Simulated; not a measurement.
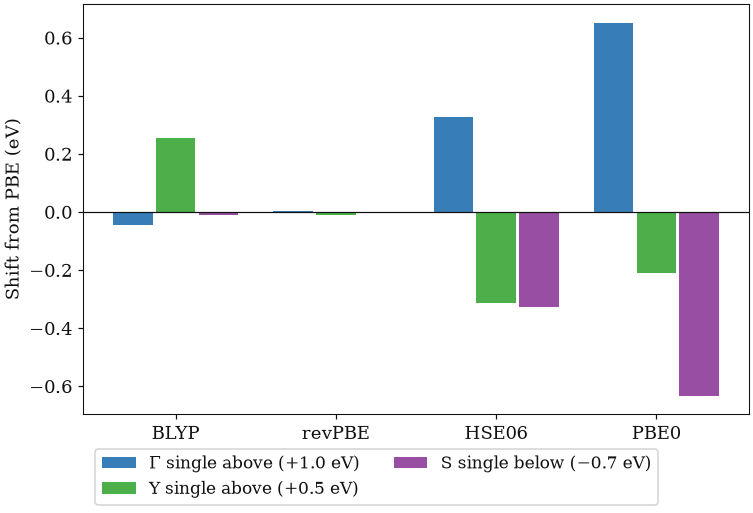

Levels near the Fermi level of TaRu, space group Cmmm, 2 atoms in the primitive cell (a = 2.87 Å, b = 2.87 Å, c = 4.16 Å, α = 90.00°, β = 90.00°, γ = 109.53°), a metal, by five methods on one cell, as shifts from PBE. Each level is counted from the Fermi level of its run and named by k point, degeneracy (spin aside) and side; the legend gives its PBE energy. In reduced coordinates of the cell that was run, Y is (−0.5, 0.5, 0) and S is (0, 0.5, 0).

### Which method departs most from PBE, and how?

PBE0: it moves Γ single above by +0.65 eV, Y single above by −0.21 eV and S single below by −0.63 eV. Exact exchange pushes filled levels down from the Fermi level and so widens the occupied bands.

```csv
method,Γ single above (eV),Y single above (eV),S single below (eV)
BLYP,0.95,0.79,−0.76
PBE,0.99,0.53,−0.75
revPBE,0.99,0.52,−0.75
HSE06,1.32,0.22,−1.08
PBE0,1.64,0.32,−1.38
```

Settings. BLYP: built-in PAW, 10×10×7 k mesh, 420 eV cutoff, Fermi-Dirac smearing of 0.05 eV. PBE: built-in PAW, 10×10×7 k mesh, 420 eV cutoff, Fermi-Dirac smearing of 0.05 eV. revPBE: built-in PAW, 10×10×7 k mesh, 420 eV cutoff, Fermi-Dirac smearing of 0.05 eV. HSE06: built-in PAW, 6×6×4 k mesh in the self-consistent step, 420 eV cutoff, Fermi-Dirac smearing of 0.05 eV. PBE0: built-in PAW, 6×6×4 k mesh in the self-consistent step, 420 eV cutoff, Fermi-Dirac smearing of 0.05 eV. No run carries moments or holds spin-orbit coupling.

Spin-orbit coupling is left out, which matters for Ta. The cell comes from a database of computed structures, and whether it is the stable form of this composition wasn't checked. BLYP, revPBE, HSE06 and PBE0: the PAW data sets were made with another functional. HSE06 and PBE0: the k mesh is coarse, so the values aren't converged, least of all with exact exchange. PBE0: unscreened exact exchange wrongly thins out the states at the Fermi level of a metal. The meshes or smearings differ, which moves the Fermi levels.

Run times: 5 timed runs behind this (inputs of 2 atoms) took 1.9 to 24 s of wall time each (median 4.9 s), on 2 threads of Arm Neoverse V1. Among them: PBE single point, 1.9 s; revPBE band structure, 3.7 s; BLYP band structure, 4.9 s. Launch command of the longest: `dft run input.yaml --threads 2 --pin off --max-ram 5632MiB --backend cpu --events-out ev --progress --plain --runs-dir out`. Each time covers all that its run computed. The hosts were shared, and the program was a development build.
